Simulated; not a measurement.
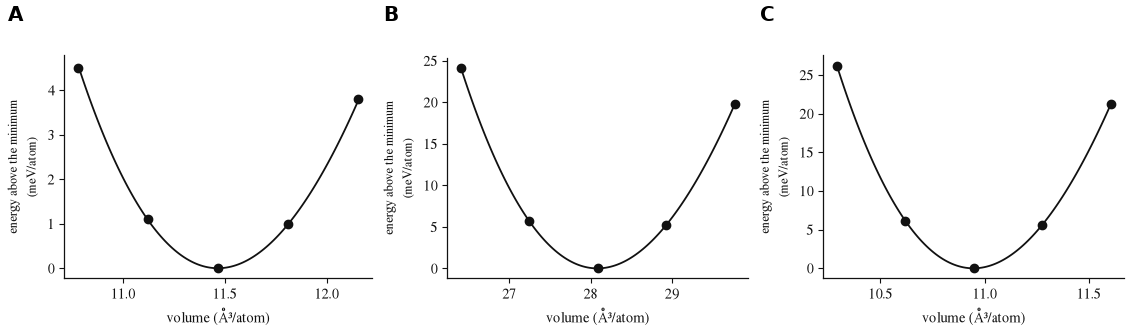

Each panel shows the energy above the minimum against volume for one of these solids: BePd, Pm-3m (No. 221); K₂LiAlH₆, Fm-3m (No. 225); YTe, Fm-3m (No. 225).

Computed with an electronic-structure code: third-order Birch-Murnaghan fit to density functional energies at scaled volumes of the given relaxed cell, shape and atoms relaxed at each volume (as far as symmetry leaves them free); energies count from the fitted minimum; plane waves with PAW datasets, Γ-centred k mesh. Level: PBEsol, no spin polarisation.

### Match the panels to the solids.

A is K₂LiAlH₆ (energy above the minimum from 0.0 meV/atom to 4.5 meV/atom, V0 11.47 Å³/atom, B0 32.1 GPa); B is YTe (energy above the minimum from 0.0 meV/atom to 24.1 meV/atom, V0 28.08 Å³/atom, B0 69 GPa); C is BePd (energy above the minimum from 0.0 meV/atom to 26.2 meV/atom, V0 10.95 Å³/atom, B0 191 GPa).

Timing: 15 of the runs behind this (inputs of 2 to 10 atoms) took 3 to 15 s of wall time each (median 3.5 s), on 1 to 2 threads of various Arm Neoverse and Intel Xeon processors. The hosts were shared with other jobs. The program was a development build.
